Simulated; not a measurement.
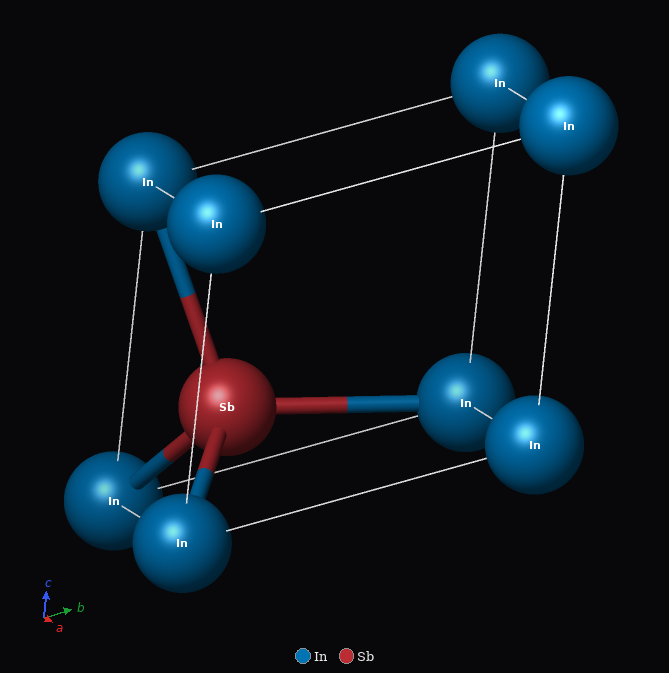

Ball-and-stick drawing of the structure, looking slightly off an axis. The frame is the simulation cell; atoms at its boundary are shown with their periodic copies.

```xyz
2
Lattice="0.0000 3.3174 3.3174 3.3174 0.0000 3.3174 3.3174 3.3174 0.0000" Properties=species:S:1:pos:R:3 pbc="T T T"
In    0.0000    3.3174    3.3174
Sb    1.6587    1.6587    1.6587
```

Setup: DFT LDA, scalar-relativistic, plane waves, PAW; 420 eV cutoff, k-point mesh 12×12×12, Gaussian smearing of 0.1 eV, no spin polarisation.

**Predict the Bader charges.**

In +0.39 e; Sb -0.39 e.

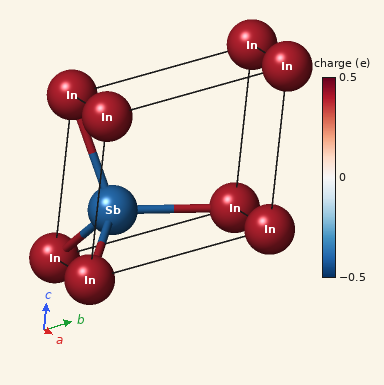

The atoms coloured by those charges.

The structure was taken from a structure as deposited in the Crystallography Open Database. Earlier steps of the study may have refined or changed the cell and positions. An electronic-structure calculation with the program was run on it.

A run of the LDA single point behind this (2 atoms in its input) took 74 s of wall time on one thread of Intel Xeon at 2.7 GHz, with a peak memory of 0.46 GiB. The host was shared, so the time is rough. The program was a development build.
